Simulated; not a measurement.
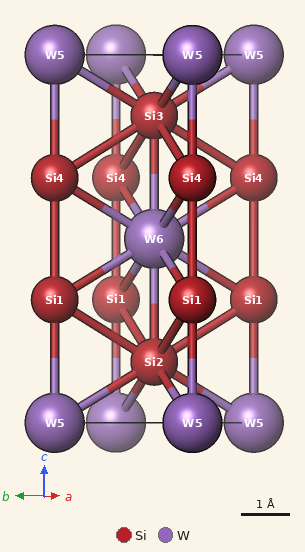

The starting point is solid Si2W (set up in I4/mmm). A ball-and-stick model of the cell of the calculation, seen from a free direction.

All numbers below come from DFT PBEsol, scalar-relativistic, plane waves, PAW. Settings: plane-wave cutoff 420 eV; k-point mesh 12 × 12 × 6; occupations gaussian; smearing width 0.1 eV; no spin polarisation.

Change: Biaxial strain in the a–b plane, +4.5 %, is applied. The c axis and the atoms are relaxed.

What does the calculation give for the changed structure?

Answer. The energy rises by 80.7 meV per atom. Pressure: 0.0 GPa before, −13.2 GPa after. The principal stresses (compression positive) are 0.0 GPa along c and −19.8 GPa across it. Both are metals. The drawn cell changes as follows: a = b 3.202 → 3.347 Å (+4.5 %), c 7.816 → 7.711 Å (−1.3 %); the volume changes by +7.7 %. The largest moves relative to the cell, 0.006 Å, are those of Si1, Si2, Si3 and Si4. Si1 goes along +c. W stays in place. Among the bonded contacts that change: Si–Si 2.622 → 2.707 Å, Si–W 2.609 → 2.586 to 2.686 Å, Si–Si 2.587 → 2.540 Å. The space group stays I4/mmm (No. 139).

Drawn alike, the variant:

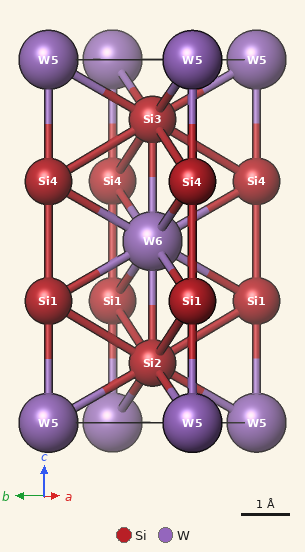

Wall-clock times with 6 atoms in the input, where recorded: PBEsol single point, 5.8 s on one thread of Intel Xeon 6975P-C (Granite Rapids); PBEsol cell relaxation, 91 s on one thread of Intel Xeon at 2.7 GHz. The times give a sense of scale, and aren't a controlled comparison. The hosts were shared, and the program was a development build.
